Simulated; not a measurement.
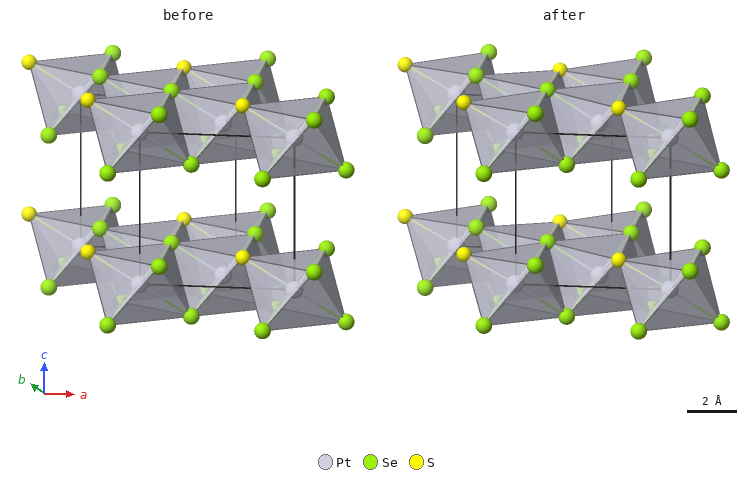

The structure of crystalline Pt₃Se₅S (set up in P31m) before (left) and after (right) a relaxation, at one scale.

The picture is a polyhedral view of the cell of the calculation, seen slightly off an axis.

Method: DFT PBE, scalar-relativistic, plane waves, PAW; settings changed.

Input
```yaml
crystal:
  lattice:
    - [5.583311435, -3.22352636, 0.0]
    - [-5.5833114351, -3.2235263599, 0.0]
    - [0.0, 0.0, -6.4892350703]
  atoms:
    - { symbol: Pt, position: [0.3333333333, 0.6666666667, 0.0] }
    - { symbol: Pt, position: [0.6666666667, 0.3333333333, 0.0] }
    - { symbol: Pt, position: [1.0, 1.0, 0.0] }
    - { symbol: Se, position: [0.3333333333, 0.3333333333, 0.1993066622] }
    - { symbol: S, position: [0.6666666667, 1.0, 0.1993066622] }
    - { symbol: Se, position: [0.0, 0.6666666667, 0.1993066622] }
    - { symbol: Se, position: [1.0, 0.3333333333, 0.8006933378] }
    - { symbol: Se, position: [0.3333333333, 0.0, 0.8006933378] }
    - { symbol: Se, position: [0.6666666667, 0.6666666667, 0.8006933378] }
basis:
  ecutwfc: 420
kpoints:
  mp_grid: { grid: [6, 6, 4] }
hamiltonian:
  xc: pbe
scf:
  occupations: { method: gaussian, width: 0.02 }
  lower_state_search: standard
output:
  forces: true
  eigenvalues: true
  stress: true
relax:
  adjacent_minimum: "off"
  f_tol: 0.015
  max_steps: 60
  cell: { stress_tol: 0.15 }
```

Run as
```bash
dft run input.yaml --threads 2 --pin off --max-ram 5120MiB --backend cpu --events-out ev --progress --plain --runs-dir out
```

What changed between the two?

The atom that moves furthest relative to the cell is S5 (0.10 Å along −c). Largest moves by element: S 0.10 Å, Se 0.04 Å, Pt 0.03 Å. The drawn cell changes as follows: a = b 6.447 → 6.444 Å (0.0 %), c 6.489 → 6.488 Å (0.0 %); the volume changes by −0.1 %. Some distances before and after: Pt1–S5 2.508 → 2.424 Å, Pt1–Se4 2.508 → 2.534 Å, Pt1–Se7 2.508 → 2.521 Å. Among the angles between lasting bonds that change: Pt1–S5–Pt2 95.8° → 98.5°, S5–Pt1–Se7 180.0° → 177.5°, Pt2–Se7–Pt3 95.8° → 93.6°. The space group stays P31m (No. 157). After 4 accepted moves (5 points after the start) the energy has fallen by 11.1 meV per atom. Largest force component: 0.91 eV/Å at the start, 0.0027 eV/Å at the end. The pressure goes from 0.25 to 0.00 GPa. The SCF was repeated once at an unchanged geometry on a basis and grid sized afresh for the cell, which shifted the energy by less than 0.05 meV per atom at most.

Limits of the set-up: without a dispersion correction the spacing of layers or molecules that only dispersion holds together is unreliable.

Run time: the run behind this (9 atoms in its input) took 83 s of wall time on 2 threads of Intel Xeon Platinum 8488C (Sapphire Rapids), with a peak memory of 0.83 GiB. The host was shared, so the time is rough. The program was a development build.
